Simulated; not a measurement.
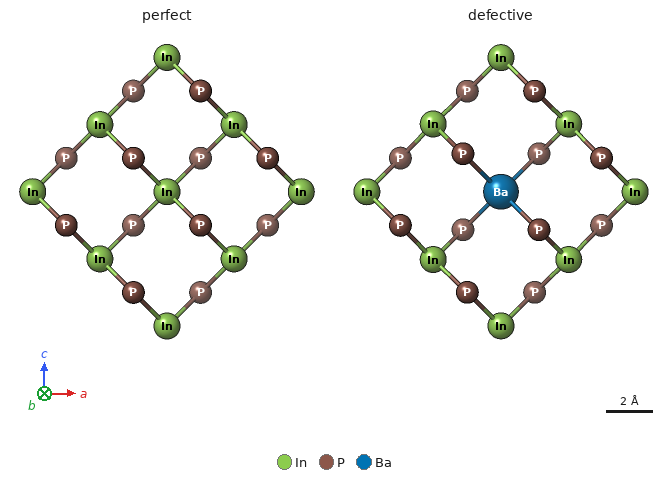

Left: perfect InP. Right: the same region with one point defect, after relaxing the atoms in a supercell of 54 sites. Style: ball-and-stick. Shown: the atoms within 6.0 Å of one point, in a slice 3.4 Å thick across the line of sight, along the b axis.

These are results of DFT, PBE, plane-wave PAW, default files, scalar-relativistic, not measurements. Settings: plane-wave cutoff 420 eV; k-point mesh 2 × 2 × 2; occupations fermi dirac; smearing width 0.01 eV; no spin polarisation. A uniform background neutralises the charged cell. The axes drawn are those of the host's conventional cell.

### What kind of defect was made?

An indium atom is replaced by barium.

The charge state of the cell is −1.

### What does the relaxation do around it?

In the host the In atom has 4 P at 2.54 Å; the Ba atom ends with 4 P at 2.87 Å. Of the host's atoms, a phosphorus atom moves furthest from its site, by 0.34 Å. Relaxing the atoms from the host's sites lowers the energy by 2.24 eV.

Limits of the set-up: the cell is charged, on a uniform background, and energies carry no finite-size correction.

Run time: a run of the calculation behind this (54 atoms in its input) took 1.8 min on 4 threads of Arm Neoverse V2, with a peak memory of 6.3 GiB. Launch command: `dft run input.yaml --threads 4 --pin off --max-ram 8192MiB --backend cpu --events-out ev --progress --plain --runs-dir out`. The machine was shared, and the program was a development build.
